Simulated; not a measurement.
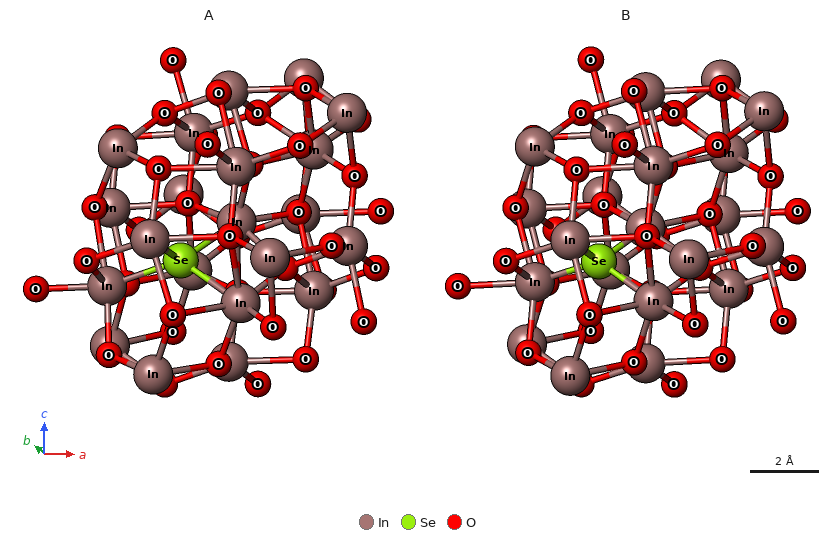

Two geometries of a defect cell of composition In$_{16}$SeO$_{23}$, drawn at one scale. One is the start of a relaxation, the other its converged end. Style: ball-and-stick. Shown: the atoms within 5.8 Å of the atom that moves most (axes of the conventional cell (2 times the calculation's cell) (origin shifted)), slightly off an axis. Lengths and directions refer to the drawn axes.

These are results of an electronic-structure code, DFT PBE, scalar-relativistic, plane waves, PAW, not measurements. Settings: plane-wave cutoff 420 eV; k-point mesh 2 × 2 × 2; occupations gaussian; smearing width 0.02 eV; mesh shifted by (0.5, 0.5, 0.5); no spin polarisation; atoms relaxed in a fixed cell; force threshold 0.03 eV/Å; at most 40 steps.

**Which geometry has the lower energy?**

Structure A is the relaxed one. After 4 accepted moves (5 points after the start) the energy has fallen by 3.358 eV per cell of the calculation. Largest force component: 7.5 eV/Å at the start, 0.026 eV/Å at the end. 1 step only repeated the SCF at the same geometry. The largest moves, 0.36 Å, are those of In atoms. Largest moves by element: In 0.36 Å, O 0.19 Å, Se 0.17 Å. The lattice vectors keep their values. Near-neighbour distances that change, for instance: In–Se 2.156 → 2.432 Å, In–Se 2.288 → 2.543 Å, In–O 2.288 → 2.093 Å, In–O 2.288 → 2.375 Å. Bond angles that change, for instance: O–In–O 90.2° → 102.3°, In–O–In 131.4° → 119.7°, Se–In–O 104.6° → 94.0°. The run took 74 s on 8 threads of Arm Neoverse V1, on a shared host, peak memory 2 GiB.

Limits of the set-up: the periodic images lie only 8.1 Å apart, so the values are limited by the cell's size.
